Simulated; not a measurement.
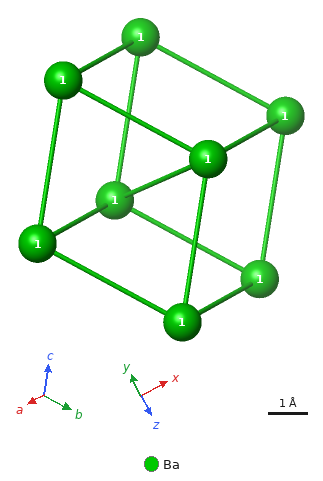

A scan of solid Ba (Im-3m): the cell is strained along x alone, with the atoms kept at their fractional coordinates. x, y and z are the Cartesian axes of the input. The picture shows the reference cell. Style: ball-and-stick. Shown: the cell of the calculation, slightly off an axis.

Level of theory: DFT PBE, scalar-relativistic, plane waves, PAW. Set-up: plane-wave cutoff 420 eV; k-point mesh 14 × 14 × 14; occupations gaussian; smearing width 0.15 eV; no spin polarisation. Energies (free energies at the smearing named) are counted from the cell as listed in its source, which wasn't relaxed.

```
CELL_PARAMETERS angstrom
-2.50000 2.50000 2.50000
2.50000 -2.50000 2.50000
2.50000 2.50000 -2.50000
ATOMIC_POSITIONS crystal
Ba 0.00000 0.00000 0.00000
```

Q: Give the energy at each point (the strain: −0.100, −0.075, −0.050, 0.000, 0.025, 0.075, 0.100).

A:
| strain | energy change (meV/atom) |
| --- | --- |
| −0.100 | 33.4 |
| −0.075 | 18.8 |
| −0.050 | 8.8 |
| 0.000 | 0.0 |
| 0.025 | 0.3 |
| 0.075 | 8.0 |
| 0.100 | 14.5 |

Of the computed points the lowest is at the strain 0.00, 0.0 meV/atom. At the ends of the scan the energy is 33.4 meV/atom (−0.10) and 14.5 meV/atom (0.10). The distortion takes the space group from Im-3m to I4/mmm. At the strain −0.10 the cell of the drawing goes a 4.330 → 4.191 Å, b 4.330 → 4.191 Å, c 4.330 → 4.191 Å, α 109.5° → 115.1°, β 109.5° → 106.8°, γ 109.5° → 106.8°.

Cost: 7 of the runs behind this (PBE single point) took 3.7 to 15 s of wall time each (median 12 s), on one thread of Arm Neoverse V2 (where recorded). Some hosts were shared, so the times are rough. The program was a development build.
